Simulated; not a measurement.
System: GaP, space group P6_3mc (No. 186).

Input of the run:
```
crystal:
  lattice:
    - [3.8417188846, 0.0, 0.0]
    - [-1.9208594423, 3.3270261483, 0.0]
    - [0.0, 0.0, 6.33293273]
  atoms:
    - { symbol: Ga, position: [0.3333333333, 0.6666666667, 5.449e-05] }
    - { symbol: Ga, position: [0.6666666667, 0.3333333333, 0.50005449] }
    - { symbol: P, position: [0.3333333333, 0.6666666667, 0.37394551] }
    - { symbol: P, position: [0.6666666667, 0.3333333333, 0.87394551] }
hamiltonian:
  xc: lda
  pseudopotentials: { kind: paw }
kpoints:
  mp_grid: { grid: [6, 6, 3] }
scf:
  occupations: { method: fixed }
output:
  forces: true
  stress: true
elastic:
  mode: relaxed_ion
  stencil: two_point
```

Run as:
```bash
dft run input.yaml --threads 2 --pin off --max-ram 5632MiB --backend cpu --events-out ev --progress --plain --runs-dir out
```

Method: plane-wave DFT, no spin polarisation; elastic constants in Voigt order on the axes of the given cell. Level: LDA.

```csv
setting,value
k mesh,6×6×3
occupations,fixed
potentials,built-in PAW
wave cutoff,420 eV
density cutoff,1680 eV
program settings,xc grid level 1
```

Describe the result: the Young's modulus as a function of direction in the xy, xz and yz planes.

Over all directions E runs from 117 to 175 GPa, a ratio of 1.49. E is 141 GPa along x, 141 GPa along y and 175 GPa along z, and 118 GPa along the body diagonal x + y + z. The Hill averages are K = 77 GPa and G = 54 GPa; K/G = 1.44.

Stiffness matrix C (GPa), Voigt order:
```json
{"": "xx", "xx": "156.3", "yy": "45.8", "zz": "27.7", "yz": "0.0", "xz": "0.0", "xy": "0.0"}
{"": "yy", "xx": "45.8", "yy": "156.3", "zz": "27.7", "yz": "0.0", "xz": "0.0", "xy": "0.0"}
{"": "zz", "xx": "27.7", "yy": "27.7", "zz": "182.2", "yz": "0.0", "xz": "0.0", "xy": "0.0"}
{"": "yz", "xx": "0.0", "yy": "0.0", "zz": "0.0", "yz": "44.2", "xz": "0.0", "xy": "0.0"}
{"": "xz", "xx": "0.0", "yy": "0.0", "zz": "0.0", "yz": "0.0", "xz": "44.2", "xy": "0.0"}
{"": "xy", "xx": "0.0", "yy": "0.0", "zz": "0.0", "yz": "0.0", "xz": "0.0", "xy": "55.2"}
```

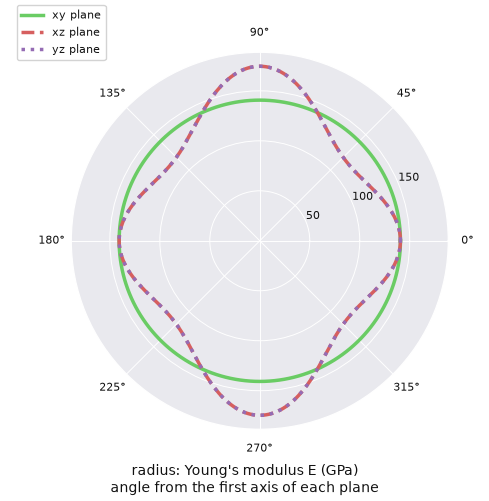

Time and hardware: the LDA elastic-constant run behind this (4 atoms in its input) took 2.4 min (wall time) on 2 threads of AMD EPYC (Zen 3), with a peak memory of 0.38 GiB. The host was shared, and the program was a development build.
